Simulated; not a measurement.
# Single-point calculation, with input and output: Li$_{8}$Nb$_{7}$O$_{24}$ (part 2 of 2)

Li$_{8}$Nb$_{7}$O$_{24}$ (defect cell, 39 atoms in the cell); DFT PBE, scalar-relativistic, plane waves, PAW, spin-polarised; cutoff 420 eV, 3×3×3 k-mesh, Gaussian smearing of 0.05 eV, collinear spins. The structure derives from an entry of the Crystallography Open Database.

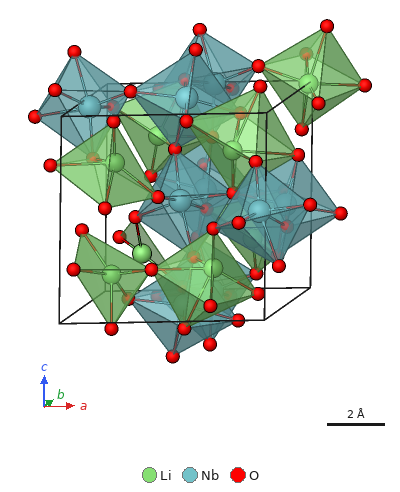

Figure 1. The structure as given in the input (polyhedral view of the cell of the calculation, seen slightly off an axis; polyhedra are completed across the faces of the cell). An atom can appear more than once, as a periodic image.

Output, continued
```
  k-point 0 ↑: bands = ["-47.6836", "-47.5931", "-47.4585", "-47.4172", "-47.3744", "-47.3530", "-47.2597", "-35.9403", "-35.7627", "-35.6931", "-35.6739", "-35.6271", "-35.6232", "-35.5625", "-35.0638", "-23.9686", "-23.9107", "-23.8896", "-23.8863", "-23.8538", "-23.8188", "-23.7920", "-23.7861", "-23.7540", "-23.7234", "-23.6953", "-23.6217", "-23.5924", "-23.5614", "-23.5494", "-23.5476", "-23.5358", "-23.5239", "-23.5129", "-23.4747", "-23.4195", "-10.9782", "-10.6834", "-10.3240", "-10.2245",
      "-10.1541", "-10.0755", "-10.0220", "-9.9088", "-9.8591", "-9.7761", "-9.6737", "-9.6161", "-9.2377", "-9.1009", "-9.0581", "-9.0383", "-8.9797", "-8.8357", "-8.8053", "-8.7566", "-8.6748", "-8.5670", "-8.5180", "-8.4844", "1.6874", "1.7749", "1.8590", "1.9407", "1.9487", "2.0240", "2.0756", "2.1248", "2.1818", "2.2033", "2.2356", "2.2919", "2.4699", "2.5143", "2.5497", "3.0289", "3.1661", "3.4283", "3.5082", "3.5695",
      "3.7204", "3.8361", "3.9102", "4.1027", "4.1339", "4.2881", "4.3377", "4.3698", "4.4214", "4.5223", "4.5521", "4.6016", "4.6178", "4.6585", "4.7327", "4.8029", "4.9056", "4.9510", "5.0413", "5.0616", "5.1544", "5.1696", "5.2538", "5.2581", "5.2625", "5.3116", "5.3374", "5.3969", "5.4138", "5.5508", "5.5762", "5.6187", "5.7075", "5.7748", "5.7825", "5.8235", "5.8773", "5.9252", "5.9397", "6.0370",
      "6.1643", "6.1979", "6.2474", "6.2638", "6.3200", "6.3691", "6.4319", "6.4598", "6.4847", "6.5084", "6.5566", "6.6551", "9.6677", "9.7332", "9.8939", "10.3521", "10.4088", "10.4537", "10.7565", "10.9200", "10.9904", "11.1348", "11.4134", "11.4921", "11.7421", "11.7494", "11.8655", "11.9674", "12.0842", "12.1734", "12.2753", "12.3363", "12.5628", "13.9895", "14.1211", "14.2494", "14.3626", "14.5218", "14.5904", "14.8136",
      "14.9449", "15.1010", "15.4116", "15.8891", "16.1718", "16.8698", "16.9661", "17.0810", "17.3091", "17.3295"]
  k-point 1 ↑: bands = ["-47.6835", "-47.5931", "-47.4585", "-47.4172", "-47.3744", "-47.3530", "-47.2597", "-35.9403", "-35.7627", "-35.6931", "-35.6739", "-35.6271", "-35.6232", "-35.5625", "-35.0638", "-23.9527", "-23.9057", "-23.8877", "-23.8823", "-23.8309", "-23.8118", "-23.7879", "-23.7850", "-23.7538", "-23.6988", "-23.6895", "-23.6518", "-23.5924", "-23.5801", "-23.5743", "-23.5494", "-23.5358", "-23.5231", "-23.5133", "-23.4754", "-23.4441", "-10.9197", "-10.6915", "-10.2601", "-10.1769",
      "-10.0995", "-10.0323", "-9.9733", "-9.9103", "-9.8211", "-9.6853", "-9.5510", "-9.4957", "-9.4412", "-9.0955", "-9.0734", "-9.0425", "-9.0091", "-8.9891", "-8.8687", "-8.8171", "-8.7676", "-8.7096", "-8.5699", "-8.4976", "1.7859", "1.8759", "1.9630", "2.0336", "2.0836", "2.1480", "2.1751", "2.2090", "2.2781", "2.4088", "2.4468", "2.5370", "2.6818", "2.7581", "2.8443", "2.9221", "3.0462", "3.2376", "3.2913", "3.3416",
      "3.4704", "3.7028", "3.7464", "3.8980", "3.9724", "4.1053", "4.1909", "4.2861", "4.3408", "4.4254", "4.4492", "4.5537", "4.5882", "4.7109", "4.7225", "4.7998", "4.8837", "4.9107", "5.0226", "5.0464", "5.0754", "5.1511", "5.2162", "5.2297", "5.2793", "5.3536", "5.3898", "5.4486", "5.4921", "5.5325", "5.5788", "5.6659", "5.7041", "5.7568", "5.7871", "5.8547", "5.8806", "5.9452", "5.9882", "6.0295",
      "6.0747", "6.1099", "6.1930", "6.2108", "6.2583", "6.3073", "6.3564", "6.3946", "6.4677", "6.5211", "6.5814", "6.6573", "9.7760", "10.0726", "10.3047", "10.4147", "10.4709", "10.5507", "10.7942", "10.9543", "11.0679", "11.1585", "11.3855", "11.4820", "11.6931", "11.7469", "11.8204", "11.9193", "11.9598", "12.1524", "12.2814", "12.3065", "12.4778", "14.0180", "14.1765", "14.3225", "14.4976", "14.5963", "14.7234", "14.8904",
      "14.9996", "15.2215", "15.6866", "15.8291", "16.1878", "16.3249", "16.6443", "16.9092", "17.1368", "17.2292"]
  k-point 2 ↑: bands = ["-47.6835", "-47.5931", "-47.4585", "-47.4172", "-47.3745", "-47.3530", "-47.2597", "-35.9403", "-35.7627", "-35.6931", "-35.6739", "-35.6271", "-35.6232", "-35.5625", "-35.0638", "-23.9640", "-23.9025", "-23.8789", "-23.8763", "-23.8532", "-23.8039", "-23.7923", "-23.7857", "-23.7279", "-23.7055", "-23.6973", "-23.6216", "-23.5920", "-23.5864", "-23.5624", "-23.5608", "-23.5476", "-23.5263", "-23.5198", "-23.5021", "-23.4196", "-10.9359", "-10.6943", "-10.2727", "-10.1822",
      "-10.1315", "-10.0675", "-9.9064", "-9.8109", "-9.7798", "-9.7373", "-9.6677", "-9.3833", "-9.3187", "-9.2178", "-9.1758", "-9.0757", "-9.0277", "-8.9547", "-8.8224", "-8.8097", "-8.7590", "-8.6475", "-8.5744", "-8.5395", "1.6990", "1.8044", "1.9075", "1.9679", "2.0444", "2.1189", "2.1661", "2.2849", "2.3313", "2.3884", "2.4558", "2.5604", "2.6558", "2.7501", "2.8670", "3.0607", "3.1324", "3.2600", "3.3264", "3.3999",
      "3.4566", "3.5953", "3.8019", "3.9010", "4.0190", "4.0987", "4.1665", "4.2245", "4.3123", "4.4048", "4.4651", "4.5991", "4.6287", "4.7070", "4.7530", "4.7925", "4.8594", "4.9170", "4.9684", "5.0403", "5.0665", "5.1060", "5.1701", "5.2405", "5.3068", "5.3431", "5.3704", "5.4599", "5.4971", "5.5956", "5.6270", "5.6895", "5.7285", "5.7552", "5.8259", "5.8406", "5.8886", "5.9185", "5.9528", "6.0476",
      "6.0900", "6.1259", "6.1695", "6.2353", "6.2739", "6.3392", "6.3695", "6.3970", "6.4617", "6.5049", "6.5824", "6.6238", "9.7021", "10.1127", "10.2269", "10.3428", "10.4827", "10.5687", "10.8133", "10.9774", "11.0598", "11.1430", "11.4006", "11.4859", "11.6156", "11.7059", "11.8160", "11.9133", "12.0517", "12.1476", "12.1990", "12.3457", "12.4286", "14.0566", "14.1949", "14.2762", "14.4530", "14.4989", "14.8217", "14.8679",
      "15.0379", "15.2648", "15.7372", "15.8125", "16.1413", "16.3718", "16.7812", "16.9491", "17.1678", "17.2338"]
  k-point 13 ↓: bands = ["-47.6942", "-47.5970", "-47.4643", "-47.4372", "-47.3770", "-47.3741", "-47.2716", "-35.9405", "-35.7640", "-35.6944", "-35.6754", "-35.6307", "-35.6268", "-35.5668", "-35.0691", "-23.9516", "-23.8978", "-23.8732", "-23.8600", "-23.8311", "-23.8053", "-23.7790", "-23.7622", "-23.7203", "-23.7151", "-23.6848", "-23.6720", "-23.6458", "-23.5999", "-23.5904", "-23.5824", "-23.5800", "-23.5741", "-23.5470", "-23.5139", "-23.4563", "-10.0348", "-9.8694", "-9.8242", "-9.6758",
      "-9.6316", "-9.5933", "-9.5004", "-9.4483", "-9.3820", "-9.3243", "-9.2551", "-9.1220", "-9.1011", "-9.0590", "-8.9899", "-8.9289", "-8.9123", "-8.8613", "-8.8235", "-8.7728", "-8.7461", "-8.4868", "-8.2573", "-8.1020", "2.2590", "2.3549", "2.4188", "2.4724", "2.4913", "2.5862", "2.6645", "2.7202", "2.7745", "2.8927", "2.9322", "3.0294", "3.1597", "3.1904", "3.2512", "3.3040", "3.3505", "3.4242", "3.4785", "3.5435",
      "3.6324", "3.7476", "3.7560", "3.8383", "3.8734", "3.9283", "4.0004", "4.1064", "4.1930", "4.2211", "4.3356", "4.3714", "4.4695", "4.5523", "4.6813", "4.6948", "4.8353", "4.8709", "4.9711", "5.1137", "5.1678", "5.2568", "5.3209", "5.4215", "5.5410", "5.5611", "5.7795", "5.8596", "5.9232", "5.9392", "6.0086", "6.0600", "6.1020", "6.1636", "6.1888", "6.2395", "6.2926", "6.3040", "6.3909", "6.4039",
      "6.4663", "6.5111", "6.5678", "6.6331", "6.6661", "6.7124", "6.7730", "7.1957", "7.3635", "7.4779", "7.5040", "7.6090", "10.3460", "10.4332", "10.5733", "10.5997", "10.7154", "10.8016", "10.9761", "11.0792", "11.1905", "11.2677", "11.4886", "11.5498", "11.6187", "11.6542", "11.7533", "11.8968", "11.9343", "12.0413", "12.0872", "12.1119", "12.2497", "14.3503", "14.5732", "14.7051", "14.7910", "14.8889", "14.9735", "15.2758",
      "15.3444", "15.5897", "15.7522", "15.8876", "16.0632", "16.2350", "16.4504", "16.6017", "16.8814", "16.9310"]
--- Löwdin populations: 39 sites ---
  site symbol       q [e]    m [muB]
     0     Li      2.2678    -0.0054
     1     Li      2.2612    -0.0025
     2     Li      2.2614    -0.0015
     3     Li      2.2639    -0.0023
     4     Li      2.2616    -0.0043
     5     Li      2.2588    -0.0045
     6     Li      2.2538    -0.0027
     7     Li      2.2689    -0.0067
     8     Nb     11.4658    -0.0125
     9     Nb     11.4758    -0.0173
    10     Nb     11.4512    -0.0260
    11     Nb     11.4971    -0.0332
    12     Nb     11.4880    -0.0583
    13     Nb     11.4789    -0.0546
    14     Nb     11.4451    -0.0060
    15      O      6.6451     0.0127
    16      O      6.4616     1.1314
    17      O      6.6750     0.0171
    18      O      6.6159     0.1056
    19      O      6.6690     0.0155
    20      O      6.6795     0.0155
    21      O      6.5907     0.9391
    22      O      6.5664     0.3395
    23      O      6.4310     1.1556
    24      O      6.6978     0.0443
    25      O      6.6555     0.0137
    26      O      6.5763     0.3090
    27      O      6.6784     0.0456
    28      O      6.7123     0.0606
    29      O      6.6492     0.0370
    30      O      6.6343     0.2863
    31      O      6.7010     0.0467
    32      O      6.5986     0.3751
    33      O      6.6892     0.0571
    34      O      6.6649     0.0244
    35      O      6.6657     0.0499
    36      O      6.6584     0.0159
    37      O      6.6752     0.0662
    38      O      6.6593     0.1044
  spilling = 0.005215 (of n_electrons = 259.000000)
--- Bader charges: 39 sites ---
  site symbol  charge [e]  shift [e]    m [muB]
     0     Li      0.8933     0.0009     0.0000
     1     Li      0.8920     0.0008    -0.0001
     2     Li      0.8909     0.0008    -0.0003
     3     Li      0.8879     0.0009     0.0000
     4     Li      0.8884     0.0010    -0.0010
     5     Li      0.8904     0.0010    -0.0010
     6     Li      0.8965     0.0008     0.0004
     7     Li      0.8896     0.0011     0.0000
     8     Nb      2.7835     0.0044    -0.0041
     9     Nb      2.7794     0.0047    -0.0078
    10     Nb      2.7941     0.0040    -0.0131
    11     Nb      2.7339     0.0056    -0.0172
    12     Nb      2.7315     0.0059    -0.0309
    13     Nb      2.7400     0.0058    -0.0306
    14     Nb      2.7908     0.0051    -0.0032
    15      O     -1.1681     0.0023     0.0107
    16      O     -0.6859     0.0004     1.0959
    17      O     -1.2169     0.0019     0.0156
    18      O     -1.1359     0.0017     0.1006
    19      O     -1.2074     0.0021     0.0142
    20      O     -1.1957     0.0018     0.0134
    21      O     -0.8374     0.0005     0.9099
    22      O     -1.0282     0.0010     0.3300
    23      O     -0.6619     0.0003     1.1184
    24      O     -1.2226     0.0016     0.0406
    25      O     -1.1783     0.0023     0.0124
    26      O     -1.0461     0.0010     0.3010
    27      O     -1.1952     0.0015     0.0480
    28      O     -1.1656     0.0038     0.0622
    29      O     -1.1688     0.0017     0.0345
    30      O     -1.1099     0.0010     0.2749
    31      O     -1.2084     0.0016     0.0462
    32      O     -1.0499     0.0009     0.3610
    33      O     -1.1499     0.0040     0.0585
    34      O     -1.1850     0.0021     0.0234
    35      O     -1.1788     0.0016     0.0507
    36      O     -1.1776     0.0023     0.0143
    37      O     -1.1996     0.0015     0.0644
    38      O     -1.1091     0.0040     0.1082
  estimated error of the sums over rays = 4.5e-4 e
```

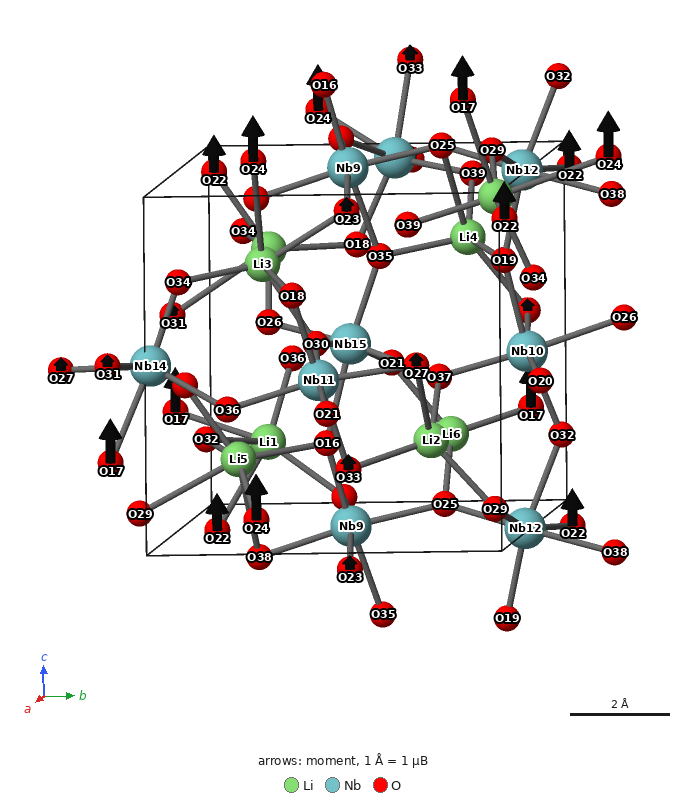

Figure 2. Magnetic moments of the sites as black arrows (ball-and-stick view of the cell of the calculation, seen slightly off an axis; bonded neighbours outside the cell are drawn too; atoms are numbered from 1 in the order of the input); small moments hardly show. The run is collinear, so the axis drawn is arbitrary. Site moments: O24 (0.96 μB); O17 (0.93 μB); O22 (0.78 μB); O33 (0.32 μB); O23 (0.30 μB); O27 (0.27 μB); O31 (0.25 μB), among others. They are counted near the atoms and needn't add up to the moment of the cell.

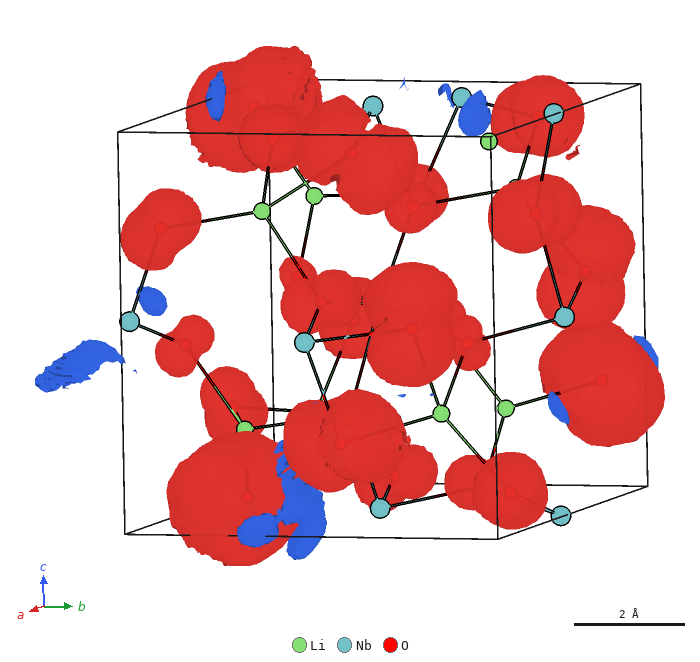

Figure 3. Isosurfaces of the spin density at +0.01 (red) and −0.01 e/Å³ (blue), seen slightly off an axis. Sticks mark near contacts. The outline is the calculation cell. The cell of the calculation (39 atoms) carries 5.0 μB net. The plotted fields are those of the smooth pseudo-waves, so they aren't physical inside the PAW spheres.

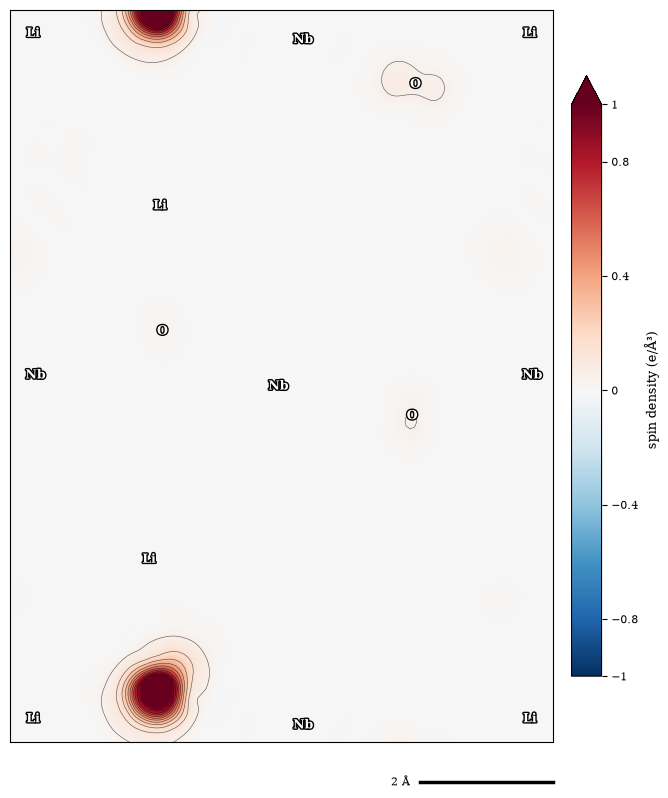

Figure 4. Spin density (up minus down) on the (011) plane of the calculation cell. The section cuts through Li, Nb and O sites. The cell of the calculation (39 atoms) carries 5.0 μB net.

Summary

- outcome: converged
- electrons treated: 259
- free energy: −47148.0533 eV
- Fermi energy: 6.976 eV
- gap on the k-point mesh: 0.37 eV
- net moment of the cell: 5.00 μB
- integrated absolute moment: 5.39 μB
- largest force (length of the vector): 0.072 eV/Å
- hardware: 4 threads of Arm Neoverse V2, 24 GiB of memory available, shared host
- wall time: 3.5 min (CPU time 14 min)
- peak memory: 2.4 GiB
